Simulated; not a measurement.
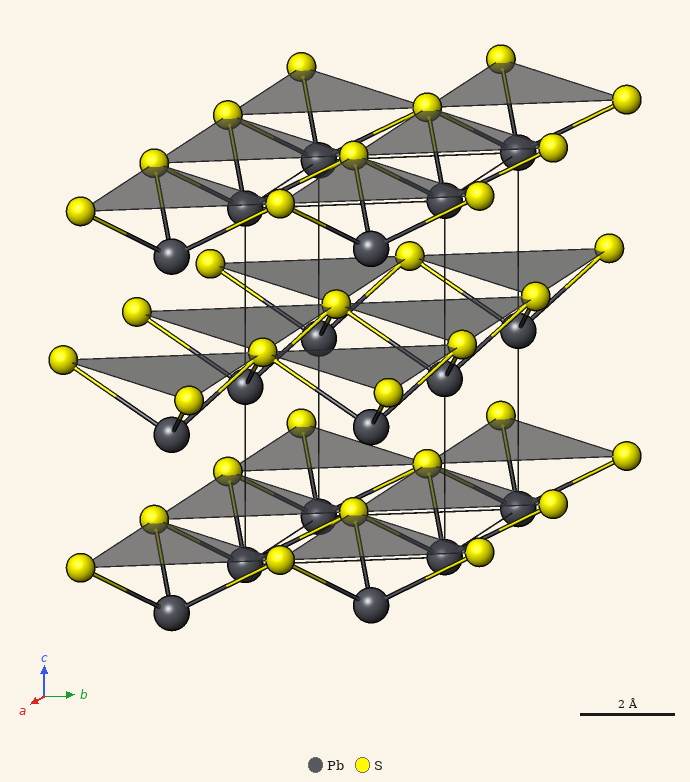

*The input geometry (polyhedral view of the cell of the calculation, repeated 2 × 1 × 1, seen slightly off an axis; polyhedra are completed across the faces of the cell). An atom can appear more than once, as a periodic image.*

Band-structure calculation, with input and output: PbS

System: PbS (P6₃mc, 4 atoms in the cell).
Method: DFT, PBE, plane waves, PAW, no spin polarisation.

The structure derives from a Materials Project entry. The geometry comes from this level: r2scan-rvv10 (a point of a series of strains). It belongs to a series of runs on one base structure; here: hydrostatic strain +5.1%.

Output:
```
scf.n_extra_bands = 5 over 20 filled bands (N_el = 40.0): the run solves 25 bands
Engine: dft, aarch64-unknown-linux-gnu
Pseudopotentials: kind: paw
Pseudopotential: Pb, paw, valence charge 14, recommended cutoff 420 eV (normal), Pb.paw
Pseudopotential: S, paw, valence charge 6, recommended cutoff 420 eV (normal), S.paw
Functional definition: PBE
  parameter kappa = 0.804
  parameter beta = 0.06672455060314922
  exchange = pbe_x(kappa = kappa, mu = beta*pi^2/3)
  correlation = pbe_c(beta = beta)
Crystal: 4 atoms, lattice volume = 125.367 Å³
Basis set: ecut = 420 eV, 2397 PW (Γ), exchange–correlation on 60×60×108 points (8 copies of the dense FFT grid, shifted against one another)
Bands: 25, of which v1, the nominal top of the filled ones, is band 20 counted from 1 (19 counted from 0)
Symmetry: 4 space group operations
Space group: Cmc21 (ITA 36), of the structure as read, at distance tolerance 5.0e-5 Å
k-points: 129 of 576 (time reversal used)
Non-local potential: Pb, projectors of the file, l = 0: 2, l = 1: 2, l = 2: 2, l = 3: 2
Non-local potential: S, projectors of the file, l = 0: 2, l = 1: 2, l = 2: 2
PAW form: soft (Blöchl's): semilocal exchange-correlation on the pseudo side does not see the compensation charge
PAW one-centre angular grid: Pb, 590 points (default); XC on 64 Gauss nodes
PAW one-centre angular grid: S, 110 points (default); XC on 64 Gauss nodes
Initial density: superposition of atomic densities (neutral atoms: chi_scale 0, normalization atom), corrected by the library's trained network
Initial wavefunctions: pseudopotential atomic-orbital guess
Functional: x = pbe(κ = 0.804, μ = 0.2195149727645171), c = pbe(β = 0.06672455060314922)
SCF iter   1: F=—  HF=-25618.821861 eV  |F-HF|=—  |Δ(HF+E_count)|=         —  Δρ=1.04e-3  dr2=1.99e-3  ethr=1.77e-3  ⟨swp⟩=8.4  Hψ=16971  notcnv=0
preconditioner: auto → Resta (q_TF=auto, 2.255 Å⁻¹)  ε∞=3.3  [insulator: Δε(μ)=0.909 eV  Ē_g=13.913 eV  σ=0.020 eV  W_gap=1.00  n_scr=22 (ndim 8)  ℏωp=21.0 eV  f_vac=0.025  D(μ)=0.00/eV (n_scr^D=0)  ε∞_Penn≈3.3]
SCF iter   2: F=—  HF=-25618.820017 eV  |F-HF|=—  |Δ(HF+E_count)|=   1.84e-3  Δρ=5.51e-4  dr2=3.29e-4  ethr=4.97e-6  ⟨swp⟩=2.0  Hψ=7174  notcnv=0  defer=7
SCF iter   3: F=—  HF=-25618.820266 eV  |F-HF|=—  |Δ(HF+E_count)|=   2.49e-4  Δρ=2.13e-4  dr2=6.85e-5  ethr=8.22e-7  ⟨swp⟩=2.3  Hψ=4207  notcnv=0  defer=7
SCF iter   4: F=—  HF=-25618.820255 eV  |F-HF|=—  |Δ(HF+E_count)|=   1.02e-5  Δρ=5.52e-5  dr2=7.56e-6  ethr=1.71e-7  ⟨swp⟩=2.0  Hψ=4224  notcnv=0  defer=7
SCF iter   5: F=—  HF=-25618.820266 eV  |F-HF|=—  |Δ(HF+E_count)|=   1.04e-5  Δρ=2.65e-5  dr2=8.15e-7  ethr=1.89e-8  ⟨swp⟩=2.0  Hψ=4390  notcnv=0  defer=7
SCF iter   6: F=-25618.820267 eV  HF=-25618.820267 eV  |F-HF|=2.64e-8  |Δ(HF+E_count)|=   1.35e-6  Δρ=5.26e-6  dr2=3.64e-8  ethr=2.50e-10  ⟨swp⟩=10.7  Hψ=25853  notcnv=0
SCF 1 converged in 6 iterations: F = -25618.820267 eV  dr2 = 3.64e-8
  greatest PAW one-centre occupation: 0.981 electrons in one spin orbital (limit 2), on the Pb atom at site 1 (counted from 0), in its partial waves of l = 2
NSCF: frozen V_eff on 8 k-points
SCF converged after 6 iterations
Free energy (F): -25618.820267 eV
Harris-Foulkes:  -25618.820267 eV  (|F-HF|=2.64e-8)
Internal energy: -25618.820267 eV  (E = F + TS)
E sigma→0 (E₀):  -25618.820267 eV
Fermi energy:    6.260715 eV
--- Per-component energies (eV) ---
  E_band       = -195.774196
  E_kinetic    = 782.619147
  E_local      = -2803.062611  (includes V_loc(G=0)·N_el)
  E_nonlocal   = 756.680006
  E_hartree    = 1088.557259
  E_xc         = -634.222304
  E_vxc        = -437.134290  (∫ρ·V_xc dr)
  E_paw        = -22007.413530  (= ΣΔE_a)
  E_vpaw       = -671.997448  (= ΣTr[D̂ρ^β])
  E_aug_tail   = 0.000101  (compensation charges beyond the density's cutoff)
  E_ewald      = -2801.978336
  E_smearing   = -0.000000  (= −TS)
  E_closure    = 0.000000  (closes the sum)
  Σ components = -25618.820267   (vs F -25618.820267, Δ=0.00e0)
--- Forces (eV/Å), atoms counted from 1 ---
  atom   1  Pb     0.00000000    -0.00003548    -0.04408888
  atom   2  Pb     0.00000000     0.00003548    -0.04408888
  atom   3  S      0.00000000     0.00005428     0.04409050
  atom   4  S      0.00000000    -0.00005428     0.04409050
  max |Σ_I F_I| component: 3.25e-6 eV/Å
--- Stress (GPa, compression-positive) ---
       -2.603317       0.000000       0.000000
        0.000000      -2.603568       0.000000
        0.000000       0.000000      -1.379168
  P = ⅓ Tr σ = -2.1954 GPa (-21.954 kbar)
--- Band table (eV; the first three rows and the last of 129) ---
  k-point 0: bands = ["-10.7374", "-10.6938", "-10.6938", "-10.6826", "-10.6826", "-10.6715", "-10.6715", "-10.6579", "-10.6491", "-10.6491", "-6.6572", "-6.0999", "-1.7332", "-0.4424", "4.3491", "4.3510", "4.3511", "4.5771", "4.5772", "5.3632", "7.1254", "9.3772", "9.3773", "9.5454", "9.6272"]
  k-point 1: bands = ["-10.7257", "-10.6915", "-10.6915", "-10.6838", "-10.6838", "-10.6695", "-10.6689", "-10.6689", "-10.6529", "-10.6529", "-6.5878", "-6.1967", "-1.5404", "-0.6331", "4.3851", "4.3852", "4.4667", "4.5451", "4.5452", "5.1473", "7.4992", "9.1601", "9.3846", "9.3847", "9.5550"]
  k-point 2: bands = ["-10.6975", "-10.6975", "-10.6871", "-10.6871", "-10.6871", "-10.6871", "-10.6615", "-10.6615", "-10.6615", "-10.6615", "-6.4055", "-6.4055", "-1.0859", "-1.0859", "4.4661", "4.4661", "4.4662", "4.4662", "4.7694", "4.7694", "8.3123", "8.3123", "9.4389", "9.4389", "9.4389"]
  k-point 128: bands = ["-10.7405", "-10.7405", "-10.6836", "-10.6836", "-10.6741", "-10.6741", "-10.6605", "-10.6605", "-10.6399", "-10.6399", "-5.6018", "-5.6018", "-1.8515", "-1.8515", "3.2234", "3.2234", "3.7571", "3.7571", "4.2243", "4.2243", "8.1831", "8.1831", "9.5378", "9.5378", "9.9520"]
```

File bands.tsv:
```
# k_distance	band_0	band_1	band_2	band_3	band_4	band_5	band_6	band_7	band_8	band_9	band_10	band_11	band_12	band_13	band_14	band_15	band_16	band_17	band_18	band_19	band_20	band_21	band_22	band_23	band_24
# fermi_ev = 6.260715
# lock_threshold_ev = 1e-6
# [0, 0, 0] at k_distance = 0.000000
# [-0.0000040472, 0.5000010118, 0] at k_distance = 0.844760
# [-0.3333394041, 0.6666707138, 0] at k_distance = 1.332482
# [0, 0, 0.5] at k_distance = 2.386830
# [-0.0000040472, 0.5000010118, 0.5] at k_distance = 3.231589
# [-0.3333394041, 0.6666707138, 0.5] at k_distance = 3.719312
# [-0.0000004047, 0.0500001012, 0] at k_distance = 4.707270
# [0.333333, 0.333333, 0] at k_distance = 5.610549
# levels_relative_to = fermi_ev
# free_energy_ev = -25618.820267
# largest_residual_norms_ev = 2.173e-4 2.347e-4 2.365e-4 2.395e-4 2.173e-4 2.373e-4 2.189e-4 2.433e-4 2.279e-4 2.392e-4 5.188e-4 6.274e-4 5.807e-4 7.254e-4 1.589e-3 1.541e-3 1.482e-3 1.863e-3 1.624e-3 1.666e-3 1.577e-3 1.642e-3 1.400e-3 1.692e-3 3.242e-3
0.000000	-16.998076	-16.954506	-16.954502	-16.943326	-16.943322	-16.932260	-16.932257	-16.918628	-16.909837	-16.909831	-12.917948	-12.360651	-7.993887	-6.703156	-1.911611	-1.909736	-1.909594	-1.683574	-1.683552	-0.897537	0.864659	3.116462	3.116562	3.284703	3.366451
0.844760	-17.024934	-16.980131	-16.977871	-16.950070	-16.938264	-16.926750	-16.919842	-16.902275	-16.898613	-16.884837	-11.927111	-11.805354	-8.381572	-7.683846	-3.767410	-3.428970	-2.837782	-2.089282	-1.496565	-1.110957	0.453892	2.695201	3.008403	3.494026	3.553580
1.332482	-16.999788	-16.999787	-16.974015	-16.940097	-16.940095	-16.918987	-16.918985	-16.913055	-16.913050	-16.887268	-11.742241	-11.742214	-8.569802	-7.618157	-3.504795	-3.504759	-3.159929	-2.722877	-2.722723	-0.445242	2.740448	2.740558	3.155338	3.155503	3.156290
2.386830	-16.958244	-16.958244	-16.947828	-16.947828	-16.947824	-16.947824	-16.922199	-16.922199	-16.922194	-16.922194	-12.666195	-12.666195	-7.346579	-7.346579	-1.794580	-1.794580	-1.794496	-1.794496	-1.491341	-1.491341	2.051548	2.051548	3.178140	3.178140	3.178185
3.231589	-17.001247	-17.001247	-16.944268	-16.944268	-16.934782	-16.934782	-16.921170	-16.921170	-16.900653	-16.900653	-11.862517	-11.862517	-8.112175	-8.112175	-3.037250	-3.037250	-2.503737	-2.503737	-2.036410	-2.036410	1.922299	1.922299	3.277003	3.277003	3.691214
3.719312	-16.993267	-16.993267	-16.943499	-16.943499	-16.930655	-16.930655	-16.919786	-16.919786	-16.915634	-16.915634	-11.740512	-11.740512	-8.171551	-8.171551	-3.795489	-3.795489	-2.175190	-2.175190	-1.788059	-1.788059	1.405003	1.405003	3.312291	3.312291	4.490453
4.707270	-16.997600	-16.956360	-16.953951	-16.943984	-16.942464	-16.932633	-16.931964	-16.917632	-16.910355	-16.909879	-12.900998	-12.346883	-7.983515	-6.742268	-1.984562	-1.945380	-1.905705	-1.813485	-1.686830	-0.746740	0.848861	2.941115	3.162221	3.350848	3.368516
5.610549	-16.999787	-16.999787	-16.974015	-16.940096	-16.940096	-16.918987	-16.918985	-16.913055	-16.913050	-16.887268	-11.742240	-11.742216	-8.569802	-7.618157	-3.504792	-3.504763	-3.159929	-2.722869	-2.722730	-0.445242	2.740460	2.740546	3.155353	3.155488	3.156290
```

File rho_z.tsv:
```
# z_ang	rho[e/angstrom^3]
# format = dft-planar-average/11
# lattice	2.147105490	-3.718956002	0.000000000
# lattice	2.147105490	3.718956002	0.000000000
# lattice	0.000000000	0.000000000	7.850137642
# sites	4
# site	82	2.147105490	3.718904866	3.924774293
# site	82	2.147105490	-3.718904866	7.849843114
# site	16	2.147105490	-1.239716094	5.332108015
# site	16	2.147105490	1.239716094	1.407039194
0.000000	7.285785e-1
0.145373	7.002509e-1
0.290746	6.133623e-1
0.436119	5.067371e-1
0.581492	4.141440e-1
0.726865	3.526903e-1
0.872238	3.208856e-1
1.017610	3.039494e-1
1.162983	2.884003e-1
1.308356	2.723428e-1
1.453729	2.600100e-1
1.599102	2.513232e-1
1.744475	2.389759e-1
1.889848	2.154497e-1
2.035221	1.810408e-1
2.180594	1.435709e-1
2.325967	1.118476e-1
2.471340	9.085806e-2
2.616713	8.195965e-2
2.762085	8.587144e-2
2.907458	1.047164e-1
3.052831	1.433898e-1
3.198204	2.099403e-1
3.343577	3.093210e-1
3.488950	4.356789e-1
3.634323	5.698429e-1
3.779696	6.796003e-1
3.925069	7.285785e-1
4.070442	7.002509e-1
4.215815	6.133623e-1
4.361188	5.067371e-1
4.506560	4.141440e-1
4.651933	3.526903e-1
4.797306	3.208856e-1
4.942679	3.039494e-1
5.088052	2.884003e-1
5.233425	2.723428e-1
5.378798	2.600100e-1
5.524171	2.513232e-1
5.669544	2.389759e-1
5.814917	2.154497e-1
5.960290	1.810408e-1
6.105663	1.435709e-1
6.251036	1.118476e-1
6.396408	9.085806e-2
6.541781	8.195965e-2
6.687154	8.587144e-2
6.832527	1.047164e-1
6.977900	1.433898e-1
7.123273	2.099403e-1
7.268646	3.093210e-1
7.414019	4.356789e-1
7.559392	5.698429e-1
7.704765	6.796003e-1
```

File v_z.tsv:
```
# z_ang	v_es[eV]	v_tot[eV]
# format = dft-planar-average/11
# xc	pbe
# density_cutoff_ev	1680
# datasets	Pb=:simpson_from_first_knot:soft	S=:simpson_from_first_knot:soft
# lattice	2.147105490	-3.718956002	0.000000000
# lattice	2.147105490	3.718956002	0.000000000
# lattice	0.000000000	0.000000000	7.850137642
# sites	4
# site	82	2.147105490	3.718904866	3.924774293
# site	82	2.147105490	-3.718904866	7.849843114
# site	16	2.147105490	-1.239716094	5.332108015
# site	16	2.147105490	1.239716094	1.407039194
0.000000	-4.811243e-1	-1.088121e1
0.145373	-4.633826e-1	-1.103368e1
0.290746	-2.810842e-1	-1.087600e1
0.436119	1.267947e-1	-1.036649e1
0.581492	7.293923e-1	-9.580796e0
0.726865	1.380262e0	-8.724857e0
0.872238	1.978377e0	-7.935470e0
1.017610	2.426287e0	-7.366063e0
1.162983	2.691967e0	-7.053620e0
1.308356	2.982083e0	-6.679674e0
1.453729	3.375417e0	-6.067636e0
1.599102	3.872596e0	-5.193259e0
1.744475	4.591386e0	-4.012364e0
1.889848	5.667825e0	-2.504049e0
2.035221	7.009441e0	-7.366548e-1
2.180594	8.201311e0	9.146854e-1
2.325967	8.880948e0	1.992258e0
2.471340	9.059325e0	2.446272e0
2.616713	8.877411e0	2.393512e0
2.762085	8.404202e0	1.887083e0
2.907458	7.502606e0	7.651228e-1
3.052831	5.924642e0	-1.211974e0
3.198204	3.955174e0	-3.722779e0
3.343577	2.151486e0	-6.177536e0
3.488950	8.464075e-1	-8.160705e0
3.634323	5.883082e-2	-9.553099e0
3.779696	-3.339300e-1	-1.041598e1
3.925069	-4.811243e-1	-1.088121e1
4.070442	-4.633826e-1	-1.103368e1
4.215815	-2.810842e-1	-1.087600e1
4.361188	1.267947e-1	-1.036649e1
4.506560	7.293923e-1	-9.580796e0
4.651933	1.380262e0	-8.724857e0
4.797306	1.978377e0	-7.935470e0
4.942679	2.426287e0	-7.366063e0
5.088052	2.691967e0	-7.053620e0
5.233425	2.982083e0	-6.679674e0
5.378798	3.375417e0	-6.067636e0
5.524171	3.872596e0	-5.193259e0
5.669544	4.591386e0	-4.012364e0
5.814917	5.667825e0	-2.504049e0
5.960290	7.009441e0	-7.366548e-1
6.105663	8.201311e0	9.146854e-1
6.251036	8.880948e0	1.992258e0
6.396408	9.059325e0	2.446272e0
6.541781	8.877411e0	2.393512e0
6.687154	8.404202e0	1.887083e0
6.832527	7.502606e0	7.651228e-1
6.977900	5.924642e0	-1.211974e0
7.123273	3.955174e0	-3.722779e0
7.268646	2.151486e0	-6.177536e0
7.414019	8.464075e-1	-8.160705e0
7.559392	5.883082e-2	-9.553099e0
7.704765	-3.339300e-1	-1.041598e1
```

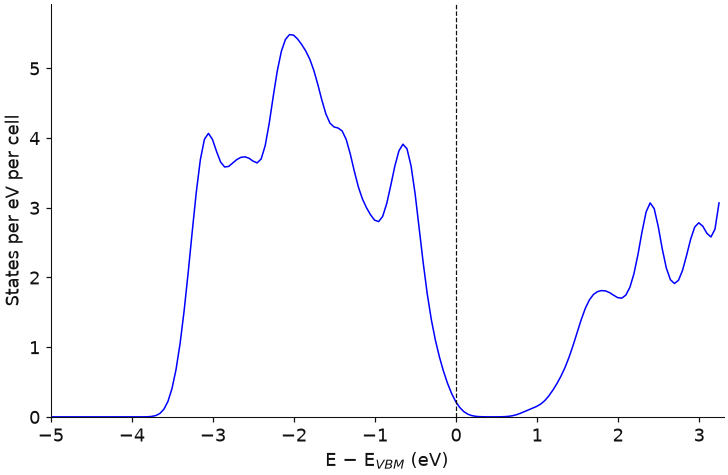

*Density of states (the curve is built from the levels of the k mesh with Gaussians 0.3 eV wide, which also blur the band edges), with energies from the valence-band top.*

There is a gap of 0.90 eV on the k-point mesh. Small ripples come from the finite k-point mesh.

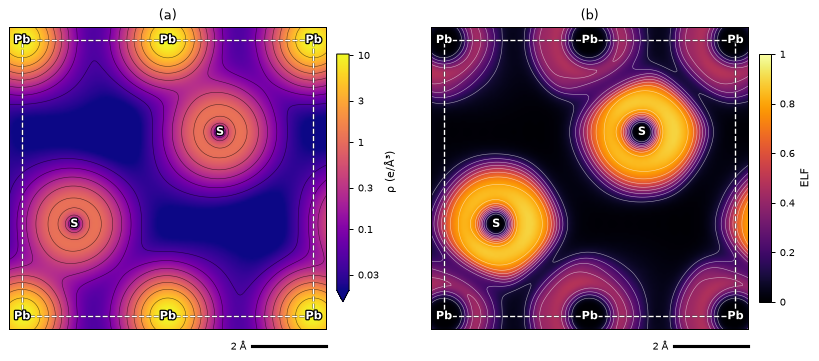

*(a) valence electron density; (b) ELF on the (110) plane of the conventional cell.*

Pb–S (2.85 Å): the density is about 0.28 e/Å³ at the midpoint; the ELF peaks at about 0.85 in the valence shell of S, 0.8 Å from its nucleus, and drops to about 0.25 between the two atoms. Away from the nuclei the density in this plane falls to 0.009 e/Å³ at its lowest. The plotted fields are those of the smooth pseudo-waves, so they aren't physical inside the PAW spheres.

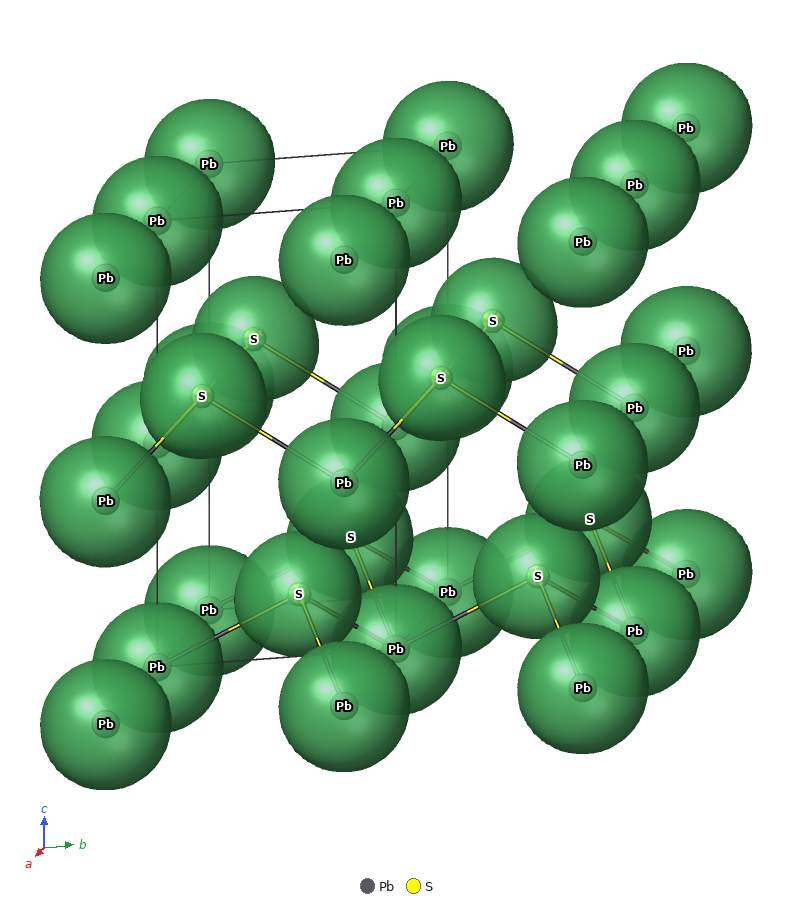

*Isosurface of the valence pseudo-density at 0.4 e/Å³ (green), seen slightly off an axis. Sticks mark near contacts. The outline is the cell set on symmetry axes.*

At this value the density breaks into separate islands; it holds about 70 % of the electrons treated as valence (semicore included). It is pinched off along the Pb–S (2.85 Å) contacts. On the grid the lowest density along these lines, outside the cores, is 0.28 e/Å³ (Pb–S, 2.85 Å).

The run was set up as follows.

Input file:
```yaml
crystal:
  lattice:
    - [2.1471054897, -3.7189560017, 0.0]
    - [2.1471054897, 3.7189560017, 0.0]
    - [0.0, 0.0, 7.8501376422]
  atoms:
    - { symbol: Pb, position: [6.875e-06, 0.999993125, 0.4999624811] }
    - { symbol: Pb, position: [0.999993125, 6.875e-06, 0.9999624811] }
    - { symbol: S, position: [0.6666752838, 0.3333247162, 0.6792375189] }
    - { symbol: S, position: [0.3333247162, 0.6666752838, 0.1792375189] }
kpoints:
  mp_grid: { grid: [12, 12, 4] }
  band_path:
    path:
      - [0.0, 0.0, 0.0]
      - [-4.0472e-06, 0.5000010118, 0.0]
      - [-0.3333394041, 0.6666707138, 0.0]
      - [0.0, 0.0, 0.5]
      - [-4.0472e-06, 0.5000010118, 0.5]
      - [-0.3333394041, 0.6666707138, 0.5]
      - [-4.047e-07, 0.0500001012, 0.0]
      - [0.333333, 0.333333, 0.0]
    npoints: 1
hamiltonian:
  xc: pbe
scf:
  occupations: { method: fermi_dirac, width: 0.02 }
  n_extra_bands: 5
output:
  forces: true
  stress: true
  eigenvalues: true
  write_density: true
  write_potential: true
  elf: true
  volumetric_format: npy
```

Command:
```bash
dft run input.yaml --threads 4 --pin off --max-ram 4608MiB --backend cpu --events-out ev --progress --plain --runs-dir out
```

Results in brief:

| quantity | value |
| --- | --- |
| outcome | converged |
| space group (tolerance 0.01 Å) | P6₃mc (186) |
| electrons treated | 40 |
| free energy | −25618.8203 eV |
| Fermi energy | 6.261 eV |
| gap on the k-point mesh | 0.90 eV |
| pressure | −2.20 GPa |
| largest force (length of the vector) | 0.044 eV/Å |
| hardware | 4 threads of Arm Neoverse V1, 24 GiB of memory available, shared host |
| wall time | 13 s (CPU time 49 s) |
| peak memory | 0.61 GiB |

Remarks:

Spin–orbit coupling is left out, which matters for Pb.
